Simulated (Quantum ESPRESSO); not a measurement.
## YSb: phonon calculation (part 2 of 2)

YSb (Fm-3m, 2 atoms in the cell); Kohn-Sham DFT of a periodic cell, PBEsol, SG15 PBE 1.2, no spin polarisation (Quantum ESPRESSO 7.5); cutoff 952.4 eV, 8×8×8 k-mesh, cold smearing of 0.272 eV. The structure derives from an entry of the Crystallography Open Database.

Geometry of the input (Å; fractional positions):
```
0.0000  3.0950  3.0950
3.0950  0.0000  3.0950
3.0950  3.0950  0.0000
Sb 0.0000  0.0000  0.0000
Y  0.5000  0.5000  0.5000
```

Log, continued
```
     End of self-consistent calculation

          k = 0.0000 0.0000 0.0000 (  3839 PWs)   bands (ev):

   -31.5923 -16.7178 -16.7178 -16.6635 -16.6635 -16.6635 -11.5367 -11.5367
   -11.5367   1.2978  11.8784  11.8784  11.8784  12.2355  12.2355  12.2355
    12.8553  12.8553  15.0497  17.7153

          k = 0.0884 0.0884-0.0884 (  3915 PWs)   bands (ev):

   -31.5915 -16.7188 -16.7188 -16.6635 -16.6631 -16.6631 -11.5520 -11.5354
   -11.5354   1.4609  10.4917  10.9954  10.9954  12.4931  12.4931  12.7122
    13.9109  13.9109  16.0288  18.1697

          k = 0.1768 0.1768-0.1768 (  3939 PWs)   bands (ev):

   -31.5898 -16.7214 -16.7214 -16.6632 -16.6621 -16.6621 -11.5886 -11.5324
   -11.5324   1.9062   8.8119  10.1079  10.1079  12.9672  12.9924  12.9924
    15.5017  15.5017  16.9662  18.8816

          k = 0.2652 0.2652-0.2652 (  3921 PWs)   bands (ev):

   -31.5880 -16.7240 -16.7240 -16.6630 -16.6610 -16.6610 -11.6246 -11.5293
   -11.5293   2.4705   7.4823   9.5508   9.5508  13.4705  13.6691  13.6691
    15.7216  16.9168  16.9168  18.4947

          k =-0.3536-0.3536 0.3536 (  3906 PWs)   bands (ev):

   -31.5873 -16.7251 -16.7251 -16.6630 -16.6605 -16.6605 -11.6394 -11.5280
   -11.5280   2.7691   6.9292   9.3619   9.3619  14.0691  14.0691  14.3059
    14.4854  17.2091  17.2091  18.2689

          k = 0.1768 0.0000 0.0000 (  3931 PWs)   bands (ev):

   -31.5913 -16.7204 -16.7174 -16.6638 -16.6628 -16.6628 -11.5451 -11.5414
   -11.5414   1.5073  10.0708  11.1135  11.1135  11.9180  12.9602  13.3120
    13.3120  13.8971  16.6613  18.3435

          k = 0.2652 0.0884-0.0884 (  3946 PWs)   bands (ev):

   -31.5899 -16.7225 -16.7182 -16.6638 -16.6619 -16.6618 -11.5743 -11.5436
   -11.5367   1.8352   9.0027  10.2397  10.4992  12.1192  13.1886  13.5529
    14.4219  15.0828  17.8018  18.9630

          k = 0.3536 0.1768-0.1768 (  3960 PWs)   bands (ev):

   -31.5882 -16.7238 -16.7208 -16.6633 -16.6611 -16.6607 -11.6106 -11.5406
   -11.5353   2.3298   7.9032   9.5026   9.8546  12.6300  13.7944  13.9477
    15.5380  15.9803  17.2669  18.3944

          k =-0.2652-0.4419 0.4419 (  3956 PWs)   bands (ev):

   -31.5871 -16.7236 -16.7236 -16.6627 -16.6607 -16.6601 -11.6320 -11.5391
   -11.5343   2.7167   7.1911   9.2193   9.4771  13.3645  14.1364  14.2689
    15.2000  16.3527  16.9957  18.5888

          k =-0.1768-0.3536 0.3536 (  3958 PWs)   bands (ev):

   -31.5873 -16.7250 -16.7221 -16.6626 -16.6608 -16.6605 -11.6268 -11.5454
   -11.5283   2.6371   7.3288   9.3231   9.4341  13.6477  13.6822  14.1530
    15.4943  15.9062  17.5467  18.5871

          k =-0.0884-0.2652 0.2652 (  3942 PWs)   bands (ev):

   -31.5887 -16.7241 -16.7200 -16.6630 -16.6616 -16.6614 -11.5987 -11.5497
   -11.5261   2.1761   8.2440   9.7302   9.7620  13.0091  13.3000  13.8430
    14.8300  16.5505  17.0843  18.8771

          k = 0.0000-0.1768 0.1768 (  3931 PWs)   bands (ev):

   -31.5905 -16.7216 -16.7186 -16.6634 -16.6626 -16.6623 -11.5668 -11.5465
   -11.5291   1.7104   9.4782  10.3185  10.4578  12.5406  13.0836  13.3890
    13.6138  15.3868  17.0684  18.6678

          k = 0.3536 0.0000 0.0000 (  3976 PWs)   bands (ev):

   -31.5891 -16.7226 -16.7165 -16.6645 -16.6608 -16.6608 -11.5709 -11.5532
   -11.5532   1.9855   8.5702  10.6007  10.6007  11.3197  13.2346  14.4366
    14.4366  14.5440  17.7290  19.6819

          k = 0.4419 0.0884-0.0884 (  3961 PWs)   bands (ev):

   -31.5878 -16.7216 -16.7173 -16.6644 -16.6599 -16.6597 -11.5974 -11.5556
   -11.5553   2.2913   8.1372   9.8042  10.2390  11.6805  13.7137  14.4206
    14.8296  15.5436  16.4906  19.1691

          k =-0.1768-0.5303 0.5303 (  3960 PWs)   bands (ev):

   -31.5868 -16.7202 -16.7201 -16.6635 -16.6599 -16.6592 -11.6163 -11.5634
   -11.5494   2.6024   7.8287   9.0513   9.7925  12.3447  14.2923  14.3838
    15.1875  15.6433  16.5611  18.7585

          k =-0.0884-0.4419 0.4419 (  3956 PWs)   bands (ev):

   -31.5866 -16.7232 -16.7192 -16.6622 -16.6607 -16.6595 -11.6147 -11.5751
   -11.5382   2.7113   7.6576   8.8654   9.5274  13.2083  13.9151  14.1728
    15.1776  16.3575  16.5468  19.0430

          k = 0.0000-0.3536 0.3536 (  3955 PWs)   bands (ev):

   -31.5874 -16.7249 -16.7191 -16.6620 -16.6613 -16.6606 -11.6033 -11.5736
   -11.5286   2.5184   7.7993   9.1818   9.5121  13.3553  14.1122  14.1251
    14.3800  16.1478  17.6938  18.6746

          k = 0.5303-0.0000 0.0000 (  3988 PWs)   bands (ev):

   -31.5870 -16.7188 -16.7156 -16.6651 -16.6587 -16.6587 -11.6045 -11.5656
   -11.5656   2.3612   8.1335  10.4224  10.4224  10.8556  13.5465  14.7335
    14.7877  14.7877  15.8862  20.7394

          k =-0.0884-0.6187 0.6187 (  3968 PWs)   bands (ev):

   -31.5864 -16.7168 -16.7167 -16.6648 -16.6584 -16.6582 -11.6141 -11.5740
   -11.5646   2.5012   8.2172   9.5364  10.1919  11.4227  14.0533  14.4204
    14.6681  14.9326  16.0513  20.1702

          k = 0.0000-0.5303 0.5303 (  3953 PWs)   bands (ev):

   -31.5862 -16.7198 -16.7170 -16.6636 -16.6593 -16.6586 -11.6058 -11.5905
   -11.5533   2.6461   8.4630   8.4637   9.8099  12.1777  14.2984  14.6555
    14.7317  15.1121  16.7853  19.6715

          k =-0.7071 0.0000 0.0000 (  3984 PWs)   bands (ev):

   -31.5862 -16.7154 -16.7152 -16.6654 -16.6578 -16.6578 -11.6206 -11.5708
   -11.5708   2.4622   8.2440  10.4015  10.4015  10.6881  13.6900  13.9906
    14.7249  14.7249  15.9970  21.1490

          k = 0.3536 0.1768 0.0000 (  3954 PWs)   bands (ev):

   -31.5886 -16.7235 -16.7183 -16.6637 -16.6610 -16.6609 -11.5897 -11.5591
   -11.5349   2.1635   8.3264   9.8479   9.9210  12.3417  13.6290  14.2094
    14.3341  15.9749  17.4575  18.8103

          k =-0.2652-0.4419 0.6187 (  3955 PWs)   bands (ev):

   -31.5872 -16.7235 -16.7194 -16.6629 -16.6608 -16.6598 -11.6118 -11.5637
   -11.5370   2.5438   7.7585   9.2310   9.5840  12.8641  14.0727  14.2048
    14.9781  15.8803  17.5052  18.4510

          k =-0.1768-0.3536 0.5303 (  3956 PWs)   bands (ev):

   -31.5867 -16.7231 -16.7202 -16.6622 -16.6611 -16.6594 -11.6223 -11.5617
   -11.5402   2.7236   7.5102   9.0151   9.4596  13.4841  13.5470  14.3334
    15.6039  15.7557  16.8005  19.2559

          k =-0.1768-0.5303 0.7071 (  3967 PWs)   bands (ev):

   -31.5868 -16.7201 -16.7171 -16.6642 -16.6596 -16.6587 -11.6066 -11.5722
   -11.5552   2.4917   8.0780   9.5297   9.7218  12.0683  13.9519  14.3551
    14.7618  15.7637  16.2247  19.4570

          k =-0.0884-0.4419 0.6187 (  3967 PWs)   bands (ev):

   -31.5863 -16.7209 -16.7168 -16.6630 -16.6604 -16.6583 -11.6077 -11.5830
   -11.5552   2.6566   8.1820   8.8385   9.4717  12.6833  13.9489  14.3499
    14.8439  15.3113  17.3493  19.2733

          k = 0.0000-0.3536 0.5303 (  3967 PWs)   bands (ev):

   -31.5864 -16.7225 -16.7175 -16.6617 -16.6616 -16.6587 -11.6026 -11.5888
   -11.5457   2.6830   7.9627   8.8303   9.4145  13.3766  13.4888  14.3974
    14.7184  15.7762  17.5608  19.1829

          k =-0.7071 0.1768-0.0000 (  3972 PWs)   bands (ev):

   -31.5862 -16.7183 -16.7154 -16.6644 -16.6590 -16.6578 -11.6131 -11.5779
   -11.5667   2.5658   8.3546   9.4360   9.5253  11.9873  13.8530  14.4732
    14.7267  14.8823  16.5228  20.2178

          k =-0.7071 0.3536 0.0000 (  3972 PWs)   bands (ev):

   -31.5861 -16.7213 -16.7154 -16.6618 -16.6618 -16.6578 -11.5952 -11.5952
   -11.5626   2.6777   8.7260   8.7260   8.8955  13.4865  13.4865  13.9003
    14.7284  15.1724  18.8000  19.3595

     the Fermi energy is    11.1508 ev

!    total energy              =    -218.13753626 Ry
     estimated scf accuracy    <          8.9E-11 Ry
     smearing contrib. (-TS)   =      -0.00000346 Ry
     internal energy E=F+TS    =    -218.13753280 Ry

     The total energy is F=E-TS. E is the sum of the following terms:
     one-electron contribution =     -68.05071689 Ry
     hartree contribution      =      42.05688676 Ry
     xc contribution           =     -25.78422571 Ry
     ewald contribution        =    -166.35947697 Ry

     convergence has been achieved in   8 iterations

     Forces acting on atoms (cartesian axes, Ry/au):

     atom    1 type  1   force =     0.00000000    0.00000000   -0.00000000
     atom    2 type  2   force =     0.00000000    0.00000000    0.00000000

     Total force =     0.000000     Total SCF correction =     0.000000

     Computing stress (Cartesian axis) and pressure

          total   stress  (Ry/bohr**3)                   (kbar)     P=      -21.46
  -0.00014589   0.00000000   0.00000000          -21.46        0.00        0.00
   0.00000000  -0.00014589   0.00000000            0.00      -21.46        0.00
   0.00000000   0.00000000  -0.00014589            0.00        0.00      -21.46

=------------------------------------------------------------------------------=
   JOB DONE.
=------------------------------------------------------------------------------=
```

File dynmat.out
```
This program is part of the open-source Quantum ESPRESSO suite
     for quantum simulation of materials; please cite
         "P. Giannozzi et al., J. Phys.:Condens. Matter 21 395502 (2009);
         "P. Giannozzi et al., J. Phys.:Condens. Matter 29 465901 (2017);
         "P. Giannozzi et al., J. Chem. Phys. 152 154105 (2020);
          URL
     in publications or presentations arising from this work. More details at

     Reading Dynamical Matrix from file dyn
     ...Force constants read
     ...epsilon and Z* not read (not found on file)
     Acoustic Sum Rule: || Z*(ASR) - Z*(orig)|| =    0.000000E+00
     Acoustic Sum Rule: ||dyn(ASR) - dyn(orig)||=    2.808026E-04
     A direction for q was not specified:TO-LO splitting will be absent

     Polarizability (A^3 units)
     multiply by 1.000000 for Clausius-Mossotti correction
         0.000000    0.000000    0.000000
         0.000000    0.000000    0.000000
         0.000000    0.000000    0.000000

     IR activities are in (D/A)^2/amu units

# mode   [cm-1]    [THz]      IR
    1     -0.00   -0.0000    0.0000
    2     -0.00   -0.0000    0.0000
    3     -0.00   -0.0000    0.0000
    4    159.79    4.7905    0.0000
    5    159.79    4.7905    0.0000
    6    159.79    4.7905    0.0000

=------------------------------------------------------------------------------=
   JOB DONE.
=------------------------------------------------------------------------------=
```

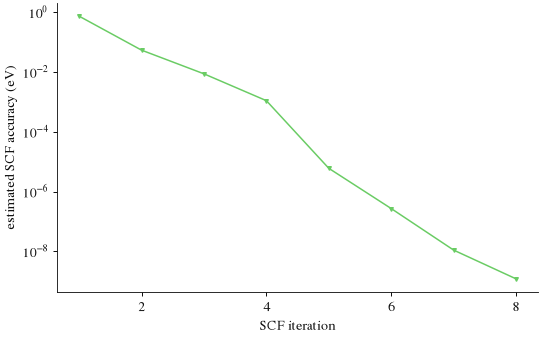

Figure 1. Convergence of the self-consistent field: estimated SCF accuracy against the iteration. The field takes 8 iterations in all.

Summary

```tsv
quantity	value
outcome	converged
space group (tolerance 0.01 Å)	Fm-3m (225)
electrons treated	26
free energy	−2967.9124 eV
Fermi energy	11.151 eV
gap on the k-point mesh	none (metallic)
pressure	−2.14 GPa
largest force (length of the vector)	under 0.001 eV/Å
wall time	6.2 min
peak memory	0.1 GiB
```

Notes

Also noted for this run: potentials made for another functional. Points of doubt noted for this run: potentials made for another functional.

Hardware: one thread of Intel Xeon 6975P-C (Granite Rapids). The host was shared with other jobs.
